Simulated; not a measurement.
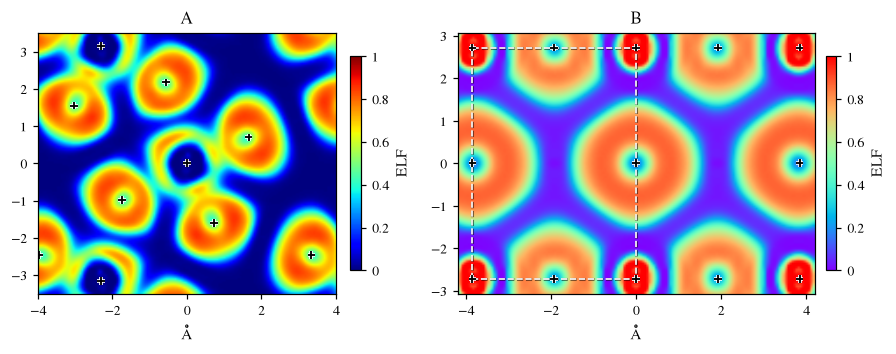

The ELF of 2 systems, each on a plane through atoms (crosses mark nuclei in the plane).

All numbers below come from DFT, r2SCAN, plane waves, PAW.

System 1: BrF₃, the (100) plane of the conventional cell. Space group Cmc2₁; a structure from a database of computed crystals, not necessarily the ambient phase; started from the database structure prototype, which need not be the ambient phase.

```
CELL_PARAMETERS angstrom
5.16597 0.00000 0.00000
0.00000 -7.31435 0.00000
0.00000 0.00000 -6.31350
ATOMIC_POSITIONS crystal
Br 0.00000 0.15825 0.25761
Br 0.50000 0.65825 0.25761
Br 0.00000 0.84175 0.75761
Br 0.50000 0.34175 0.75761
F 0.00000 0.91916 0.10134
F 0.50000 0.41916 0.10134
F 0.00000 0.08084 0.60134
F 0.50000 0.58084 0.60134
F 0.00000 0.74303 0.50324
F 0.50000 0.24303 0.50324
F 0.00000 0.25697 0.00324
F 0.50000 0.75697 0.00324
F 0.00000 0.61507 0.86781
F 0.50000 0.11507 0.86781
F 0.00000 0.38493 0.36781
F 0.50000 0.88493 0.36781
```

System 2: Li₃ClO, the (110) plane of the conventional cell. Space group Pm-3m; a structure from a database of computed crystals, not necessarily the ambient phase; started from the database structure prototype, which need not be the ambient phase.

Q: Match each panel to its system.

A: Panel A is system 1, BrF₃: the plane holds Br and F. Br–F (1.76 Å): the ELF peaks at about 0.70 between the atoms. Panel B is system 2, Li₃ClO: the plane holds Li, Cl and O. Li–O (1.92 Å): the ELF peaks at about 0.85 in the valence shell of O, 0.7 Å from its nucleus, and falls to about 0 next to Li; a closed-shell, largely ionic contact.

Wall time of the runs: r2SCAN relaxation (5 atoms), 4.5 s; r2SCAN single point (8 atoms), 8.6 s. They ran on 4 threads of Intel Xeon Platinum 8375C (Ice Lake). Launch command: `dft run input.yaml --threads 4 --pin off --max-ram 5529MiB --backend cpu --events-out ev --progress --plain --runs-dir out`. The times give a sense of scale, and aren't a controlled comparison. The hosts were shared, and the program was a development build.
